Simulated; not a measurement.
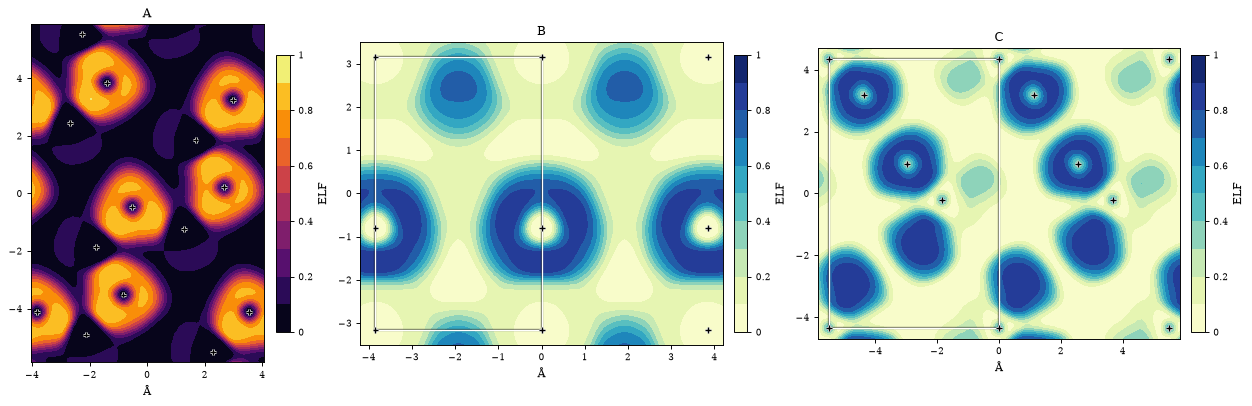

The ELF of 3 systems, each on a plane through atoms (crosses mark nuclei in the plane).

Theory: DFT PBE, scalar-relativistic, plane waves, PAW.

System 1: SiO$_{2}$, the (110) plane of the conventional cell. Space group P3₁21; a structure from a database of computed crystals, not necessarily the ambient phase.

```
CELL_PARAMETERS angstrom
5.02026 0.00000 0.00000
-2.51013 4.34768 0.00000
0.00000 0.00000 5.50959
ATOMIC_POSITIONS crystal
Si 0.52349 0.52349 0.00000
Si 0.00000 0.47651 0.66667
Si 0.47651 0.00000 0.33333
O 0.25576 0.41447 0.79459
O 0.58553 0.84129 0.12793
O 0.15871 0.74424 0.46126
O 0.41447 0.25576 0.20541
O 0.74424 0.15871 0.53874
O 0.84129 0.58553 0.87207
```

System 2: Al$_{18}$N$_{19}$ (cell with a defect), the (11̄0) plane of the calculation cell. Spin-polarised.

```xyz
37
Lattice="-4.6953 2.7108 5.0180 0.0000 -5.4217 5.0180 4.6953 2.7108 5.0180" Properties=species:S:1:pos:R:3 pbc="T T T"
Al   -0.0022   -1.7570    7.5507
Al   -1.5205    0.8727    7.5510
Al    3.1167   -1.8046    7.4875
Al    1.5719    0.9049    2.5330
Al    1.5161    0.8729    7.5509
Al   -3.1216   -1.8047    7.4875
Al   -0.0023    3.5976    7.4878
Al   -0.0023   -1.8216    2.5331
Al   -1.5767    0.9049    2.5329
Al   -1.5579   -0.9018   10.0388
Al    1.5621   -0.9071    5.0057
Al    1.5532   -0.9019   10.0386
Al   -0.0023    1.8027    5.0056
Al   -0.0023    1.7925   10.0387
Al   -0.0024   -3.6337    5.0088
Al    3.1414    1.8115    5.0088
Al   -1.5668   -0.9073    5.0057
Al   -3.1458    1.8110    5.0089
N    -0.0024   -1.8002    9.4572
N    -1.5580    0.8944    9.4575
N     3.0643   -1.7742    9.3690
N     1.5696    0.9037    4.4338
N     1.5533    0.8943    9.4576
N    -3.0690   -1.7745    9.3692
N    -0.0022    3.5375    9.3691
N    -0.0023   -1.8189    4.4340
N    -1.5740    0.9035    4.4338
N    -1.5570   -0.9014    6.9141
N    -3.0647    1.7642    7.0184
N     1.5523   -0.9012    6.9141
N    -0.0024   -3.5402    7.0184
N    -0.0022    1.7912    6.9140
N    -0.0024    1.8089   11.9401
N    -1.5723   -0.9104   11.9402
N     3.0602    1.7644    7.0181
N     1.5674   -0.9102   11.9401
N    -0.0018   -0.0034    0.8289
```

System 3: ZnS, the (100) plane of the conventional cell. Space group P6₃mc; a structure from a database of computed crystals, not necessarily the ambient phase.

```cif
data_structure
_symmetry_space_group_name_H-M 'P 1'
_symmetry_Int_Tables_number 1
_cell_length_a 3.8441
_cell_length_b 3.8441
_cell_length_c 6.3046
_cell_angle_alpha 90.000
_cell_angle_beta 90.000
_cell_angle_gamma 120.000
_cell_volume 80.68
loop_
_atom_site_label
_atom_site_type_symbol
_atom_site_fract_x
_atom_site_fract_y
_atom_site_fract_z
_atom_site_occupancy
Zn1 Zn 0.33333 0.66667 0.00027 1
Zn2 Zn 0.66667 0.33333 0.50027 1
S1 S 0.33333 0.66667 0.37473 1
S2 S 0.66667 0.33333 0.87473 1
```

Q: Which map belongs to which system?

A: Panel A is system 2, Al$_{18}$N$_{19}$: the plane holds Al and N. Al–N (1.89 Å): the ELF peaks at about 0.90 between the atoms (a shared but strongly polarised pair). Panel B is system 3, ZnS: the plane holds Zn and S. Zn–S (2.36 Å): the ELF peaks at about 0.90 in the valence shell of S, 0.9 Å from its nucleus, and is about 0.55 at the midpoint. Panel C is system 1, SiO$_{2}$: the plane holds Si and O. Si–O (1.63 Å): the ELF peaks at about 0.85 between the atoms, as expected for a short, strongly polar bond.

Wall times: PBE cell relaxation (2 runs, 4 to 9 atoms), 35 to 42 s each on 1 to 2 threads of Arm Neoverse V2; PBE relaxation (37 atoms), 91 s on 4 threads of AMD EPYC 7R43 (Zen 3). Launch command of the longest: `dft run input.yaml --threads 4 --pin off --max-ram 10240MiB --backend cpu --events-out ev --progress --plain --runs-dir out`. The times give a sense of scale, and aren't a controlled comparison. The hosts were shared, and the program was a development build.
